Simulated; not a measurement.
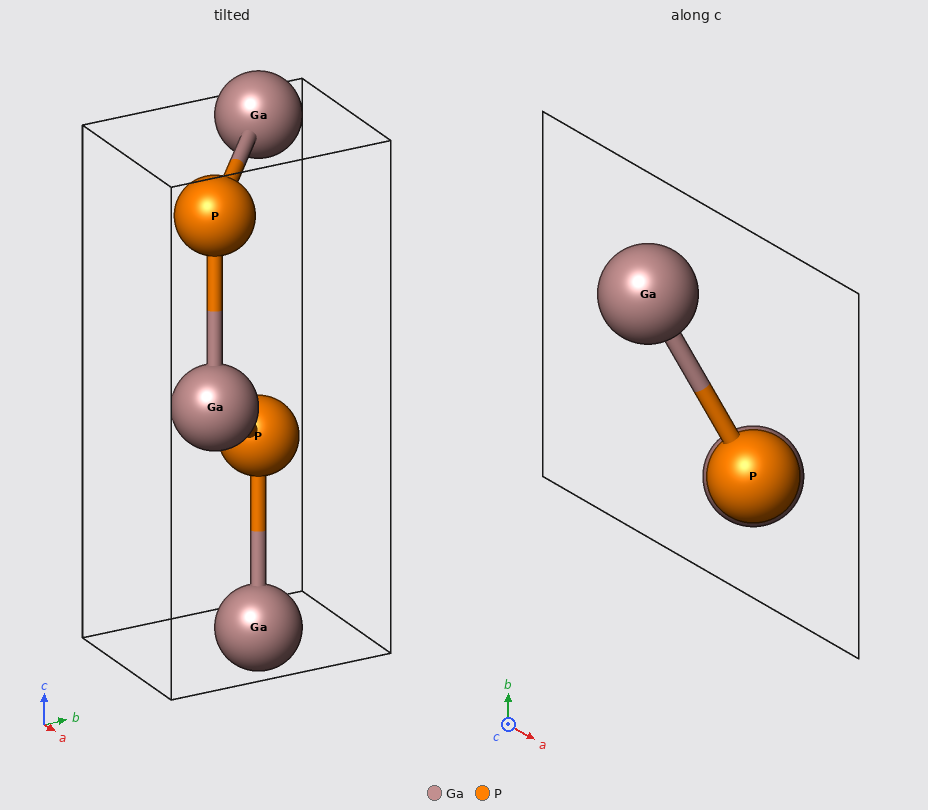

The image is a ball-and-stick drawing of a crystal, viewed slightly off an axis and along the c axis. The conventional unit cell is outlined; an atom on or near a face, edge or corner is repeated at each equivalent position. Cell: a = 3.84 Å, b = 3.84 Å, c = 6.34 Å, α = 90.00°, β = 90.00°, γ = 120.00°.

Starting structure: a structure listed in the Materials Project. Earlier steps of the study may have refined or changed the cell and positions. It went into a calculation with the program.

> What can be read from this drawing?

Chemical formula GaP. The space group is P6_3mc (No. 186); the lattice is primitive hexagonal. In terms of structure types, this is wurtzite. Counting shared atoms by their share gives 2 Ga, 2 P, or 4 atoms. Around each Ga lie four P in a tetrahedral arrangement at about 2.4 Å. About every P there are four Ga in a tetrahedral arrangement at about 2.4 Å. The bonds build a three-dimensional framework.

Theory: DFT r2SCAN, scalar-relativistic, plane waves, PAW. Numerical settings: wavefunction cutoff 500 eV, the zone sampled with 12×12×4 points, Gaussian smearing of 0.02 eV, no spin polarisation.

> Predict the gap.

A semiconductor at this level, with a gap of 1.74 eV, direct.

> What net charge does each kind of atom have (Bader)?

Ga +0.92 e; P -0.92 e.

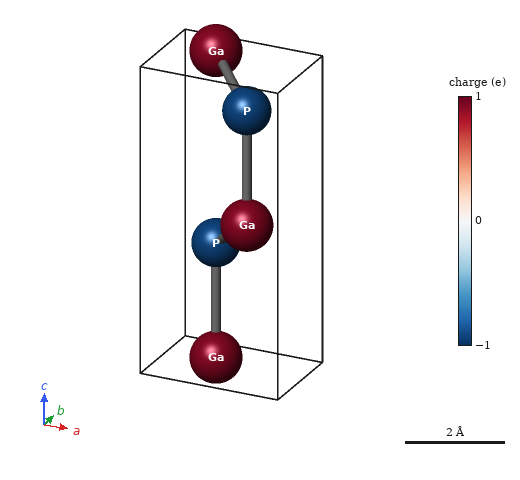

The atoms coloured by those charges. The run's cell of 4 atoms is drawn.

> Has the structure come to rest?

Yes. All forces vanish to within 0.01 eV/Å. The pressure is 0.0 GPa, close to zero.

Timing: the r2SCAN single point behind this (4 atoms in its input) took 2.4 min (wall time) on one thread of Arm Neoverse V1, with a peak memory of 0.61 GiB. Launch command: `dft run input.yaml --threads 1 --pin off --max-ram 2560MiB --backend cpu --events-out ev --progress --plain --runs-dir out`. The host was shared, and the program was a development build.
